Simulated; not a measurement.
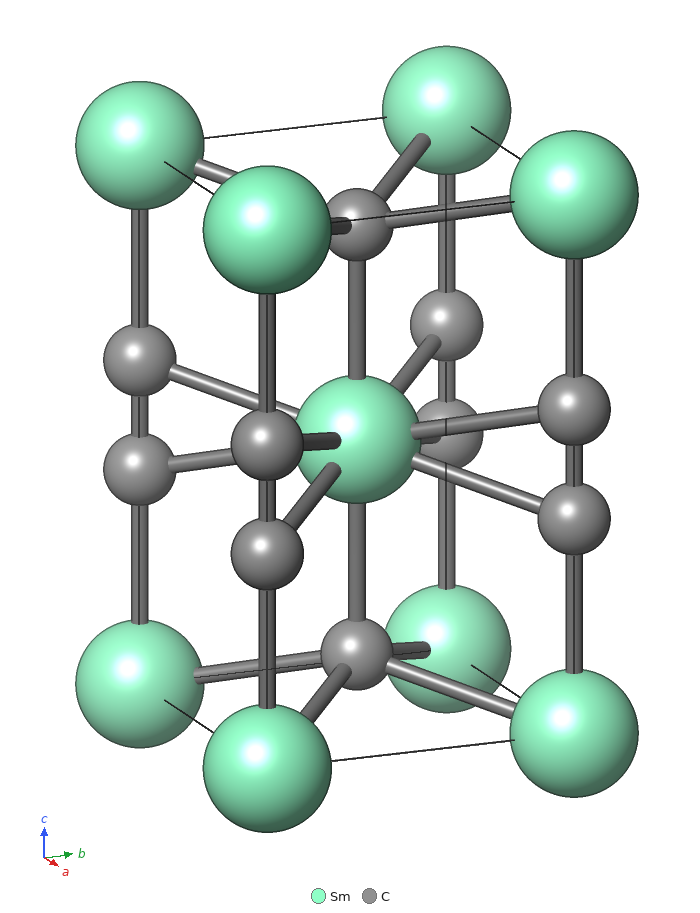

We look at a ball-and-stick model of the crystal slightly off an axis. The outline marks the conventional unit cell.

What is the chemical formula?

Answer. SmC₂. The cell holds 2 Sm, 4 C, counting shared atoms by their share.

Identify the Bravais lattice.

Answer. Body-centred tetragonal.

Name the space group.

Answer. I4/mmm (No. 139), with Sm on 2a and C on 4e.

What are the neighbours of Sm?

Answer. Ten C.

Does the bonding give isolated units, chains, sheets or a framework?

Answer. The bonds build a three-dimensional framework.

Provenance: a structure listed in the Materials Project. Earlier steps of the study, as a rule a relaxation of our own, may have changed the cell and positions, so they can lie some per cent off the listed ones. A calculation with the program used it as input.

Cost: the run behind this (3 atoms in its input) needed 68 s of wall time on 2 threads of Arm Neoverse V2, with a peak memory of 0.64 GiB. The host was shared, so the time is rough. The program was a development build.
